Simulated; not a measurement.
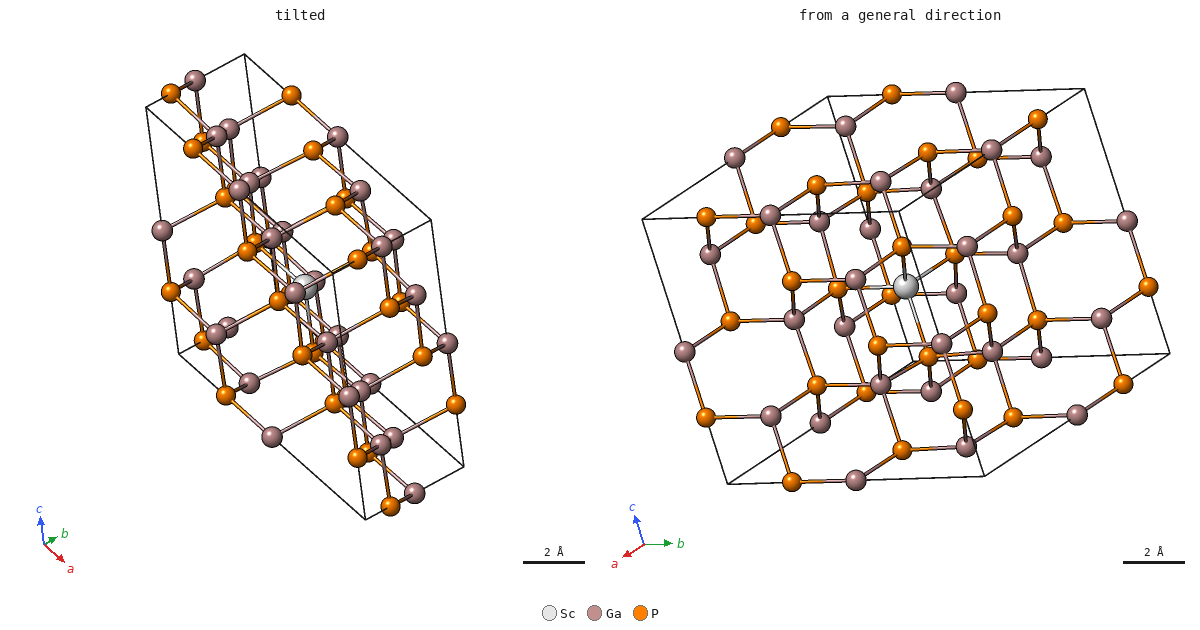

Ball-and-stick model, viewed slightly off an axis and from a general direction. One supercell is framed, with atoms on its boundary repeated. The host is GaP, in a cell of 32 sites, and the cell is neutral.

> Identify the point defect.

Scandium on a gallium site (a substitutional impurity). It is bonded to four P in a tetrahedral arrangement at about 2.5 Å.

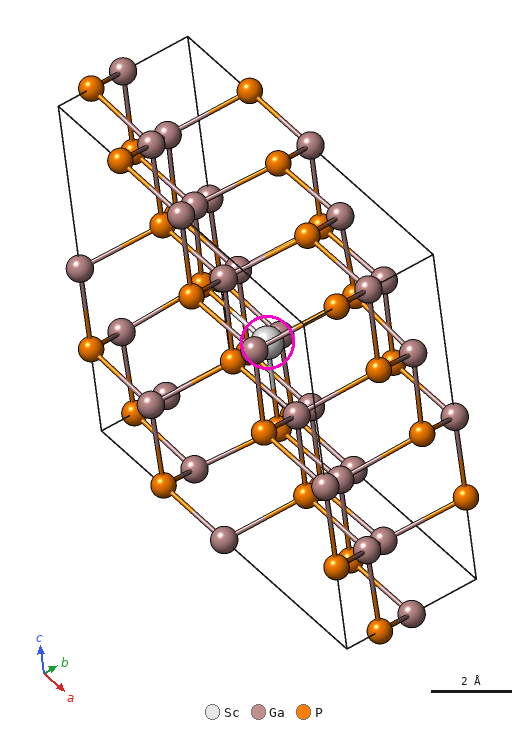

The same cell with a ring at the defect's site.

The atoms were relaxed in the host's cell with DFT PBEsol, scalar-relativistic, plane waves, PAW.

The PBEsol relaxation behind this (32 atoms in its input) took 23 s of wall time on 8 threads of Arm Neoverse V1, with a peak memory of 1.5 GiB. The machine was shared, and the program was a development build.
